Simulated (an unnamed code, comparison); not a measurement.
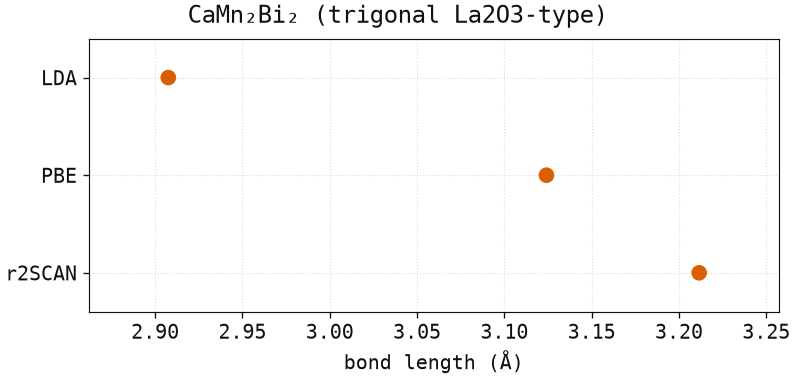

The plot gives the distance Mn–Mn of CaMn₂Bi₂ (trigonal La2O3-type), space group P-3m1 (No. 164) by several levels of theory; the measured value is left out.

Computed with the unnamed code: density functional and related methods for the ideal system with static nuclei, beside a published experiment.

measurement temperature 296 K.

The measurement: single-crystal XRD; Bi self-flux grown crystal.

Settings: LDA: 420 eV, k mesh 12×12×6, own relaxed cell; PBE: 420 eV, k mesh 10×10×6, own relaxed cell; r2SCAN: 500 eV, k mesh 10×10×6, own relaxed cell.

Question: Where does the measured value lie?

Answer: The measured value is 3.238 Å. Nearest: r2SCAN. From nearest to farthest: r2SCAN 3.212 (−0.8 %); PBE 3.124 (−3.5 %); LDA 2.908 (−10 %) (values in Å). All levels lie below the measurement.

Note: about the measurement and the calculation: same nearest-neighbour distance in the puckered honeycomb; runs made as convergence tests (coarser mesh, lower cutoff, thinner slab) are left out here.

Notes kept with the whole set of runs made for this paper; some concern runs or levels that aren't shown here:
- the PBE run may lie on a higher electronic state than the lowest, so its differences and fits are less sure
- the r2SCAN run may lie on a higher electronic state than the lowest, so its differences and fits are less sure
- the LDA run may lie on a higher electronic state than the lowest, so its differences and fits are less sure
- the PBE (300 eV and coarse mesh) run may lie on a higher electronic state than the lowest, so its differences and fits are less sure
- Formation energies are given only at levels for which runs of the elements are at hand.
- Runs in an order other than the parallel one start from the cell relaxed with parallel moments.
- Several LDA runs start on purpose from the saved state of the run before and warn of a different spin seed; their moments stay within 0.005 μB of the ground state's.
- Several PBE (300 eV and coarse mesh) runs start on purpose from the saved state of the run before and warn of a different spin seed; their moments stay within 0.005 μB of the ground state's.
- Several PBE runs start on purpose from the saved state of the run before and warn of a different spin seed; their moments stay within 0.005 μB of the ground state's.
- Several r2SCAN runs start on purpose from the saved state of the run before and warn of a different spin seed; their moments stay within 0.005 μB of the ground state's.
- The PBE (300 eV and coarse mesh) energy-volume fit is poor and is not used.
- The PBE without spin polarisation relaxation changes the shape of the cell by up to 25 % along one direction and so leaves the measured structure; properties taken at that cell are left out.
- the start cell is a database cell that was itself relaxed by computation, not a measured one; it is no yardstick for the cells computed here.

Time and hardware: 6 of the runs behind this (unnamed code; inputs of 5 to 10 atoms) took 2.5 to 9.2 min of wall time each (median 5 min), on 1 to 4 threads of various AMD EPYC, Arm Neoverse and Intel Xeon processors. Of these: r2SCAN cell relaxation, 2.5 min on 4 threads; PBE cell relaxation (2 runs), 2.6 to 5.3 min each on 4 threads; LDA cell relaxation, 4.7 min on 4 threads; PBE single point, 9.2 min on 4 threads. Launch command of the longest: `dft run input.yaml --threads 4 --pin off --max-ram 10240MiB --backend cpu --events-out ev --progress --plain --runs-dir out`. This isn't a like-for-like benchmark. The hosts were shared with other jobs. The unnamed code was a development build.
